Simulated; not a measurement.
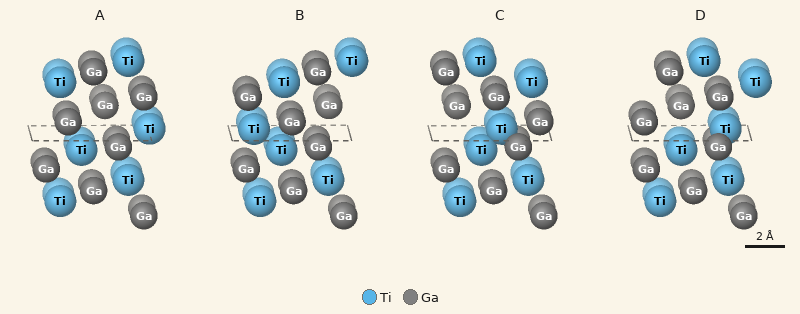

A scan of solid Ti$_{2}$Ga$_{3}$ (P4/m) along one coordinate. The picture is a spheres-only view of the layers on both sides of the dashed plane, seen from the side, nearly along that plane.

Level of theory: DFT PBEsol, scalar-relativistic, plane waves, PAW. Set-up: plane-wave cutoff 420 eV; k-point mesh 6 × 10 × 3; occupations gaussian; smearing width 0.15 eV; no spin polarisation. Energies (free energies at the smearing named) are counted from the relaxed crystal.

Q: What is being scanned?

A: The crystal above a cut along the (1 0 0) plane of the conventional cell (between a plane of Ga below and one of Ti above, 0.75 Å apart) is slid rigidly by fractions of an in-plane lattice vector 6.21 Å long (a generalised stacking fault). In the frames the slip is 0.00 (A), 0.20 (B), 0.60 (C), 0.80 (D). One cut stands in each cell, which starts 12.4 Å high; nothing is relaxed, and the dashed outline marks the cut. Their energies are 0 mJ/m², 3797 mJ/m², 9283 mJ/m², 2943 mJ/m².

Cost: 4 of the runs behind this (PBEsol single point; inputs of 20 atoms) took 2.3 to 3.7 min of wall time each, on 2 threads of AMD EPYC 7B13 (Zen 3). The hosts were shared, so the times are rough. The program was a development build.
